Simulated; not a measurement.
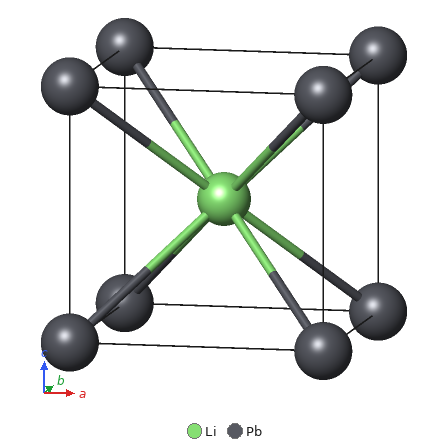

System: LiPb, space group Pm-3m (No. 221). The picture shows the cell.

Starting cell:
```
CELL_PARAMETERS angstrom
3.51509 0.00000 0.00000
0.00000 3.51509 0.00000
0.00000 0.00000 3.51509
ATOMIC_POSITIONS crystal
Li 0.50000 0.50000 0.50000
Pb 0.00000 0.00000 0.00000
```

Method: energy, stress and cell of a relaxed crystal along a series of strains, atoms and what the cell freedom names relaxed within the symmetry; stress is positive in compression; plane waves with PAW datasets, Γ-centred k mesh; energies extrapolated to zero smearing. Level: PBEsol, no spin polarisation.

wave cutoff 420 eV; k mesh 14×14×14; occupations Gaussian; smearing width 0.1 eV; strain kind biaxial in the ab plane; cell freedom length and tilt of c free.

The stress yy equals the stress xx.

What does the calculation give for the energy change, volume change, c/a and stress xx against strain? The strain takes the values −4.5, −3.0, −1.5, 0.0, 1.5, 3.0, 4.5 %.

The energy rises on both sides of the starting structure, which is therefore the lowest of these points. The energy change is 15.88 meV/atom at strain −4.5 % and 16.66 meV/atom at 4.5 %; the lowest computed point is at strain 0.0 % (0.00 meV/atom). The volume change rises from −3.17 % at strain −4.5 % to 5.55 % at 4.5 %. The c/a falls from 1.1117 at strain −4.5 % to 0.9249 at 4.5 %. The stress xx falls from 2.09 GPa at strain −4.5 % to −2.42 GPa at 4.5 %, and changes sign near −0.1 %.

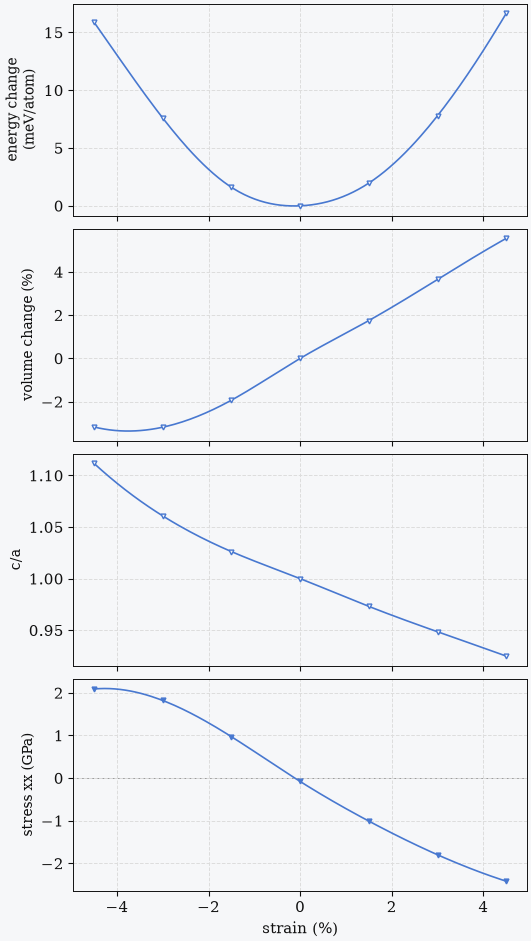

Wall-clock times with 2 atoms in the input: PBEsol single point, 3.9 s; PBEsol cell relaxation (6 runs), 30 to 57 s each. They ran on one thread of Arm Neoverse V1. Launch command: `dft run input.yaml --threads 1 --pin off --max-ram 2560MiB --backend cpu --events-out ev --progress --plain --runs-dir out`. The times give a sense of scale, and aren't a controlled comparison. The hosts were shared with other jobs. The program was a development build.
